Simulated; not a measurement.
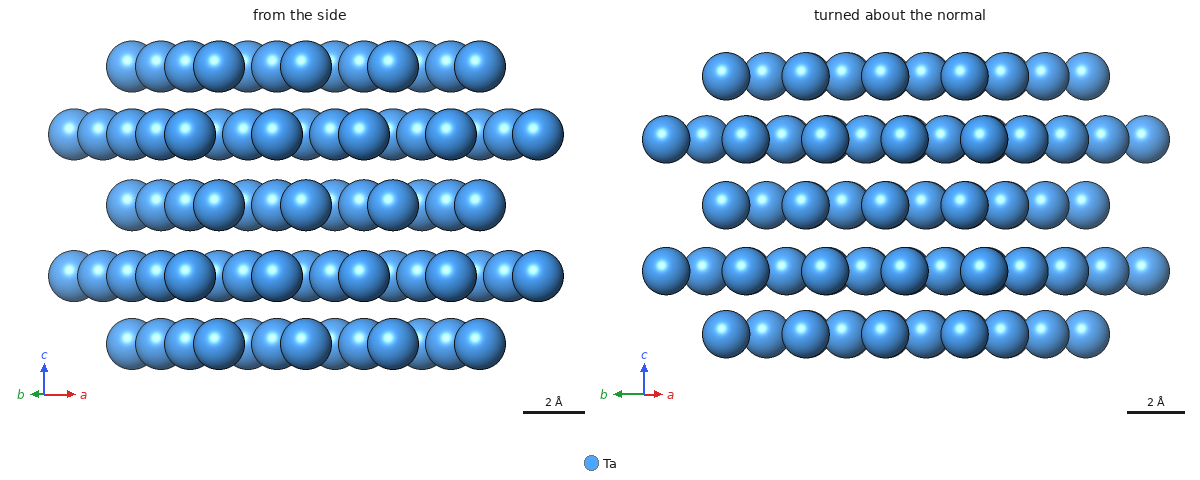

A spheres-only picture of a periodic slab, seen from the side and turned about the normal. The surface normal points up in side views; the vacuum is left out. 4×4 cells are drawn in the plane, with atoms at the edges repeated.

The cell holds 5 Ta. The slab was cut from bulk Ta (Im-3m).

> What is the thickness of the slab?

About 9 Å from the lowest to the highest atom.

> Go down through the slab and list the planes.

Five planes: Ta / Ta / Ta / Ta / Ta.

> Which crystal face is exposed?

(1 1 0).

Method used: DFT PBE, scalar-relativistic, plane waves, PAW. It ran with E_cut = 420 eV, a 13×13×1 mesh of k-points, Gaussian smearing of 0.1 eV, no spin polarisation.

> Work functions?

4.76 eV on both faces.

It goes back to a structure based on an entry of the Crystallography Open Database, from which, or from its relaxed cell, a slab was cut. The atoms were relaxed in a fixed cell with DFT PBE, scalar-relativistic, plane waves, PAW.

Time and hardware: the PBE relaxation behind this (5 atoms in its input) needed 2.9 min on one thread of Intel Xeon Platinum 8488C (Sapphire Rapids), with a peak memory of 0.59 GiB. The host was shared, so the time is rough. The program was a development build.
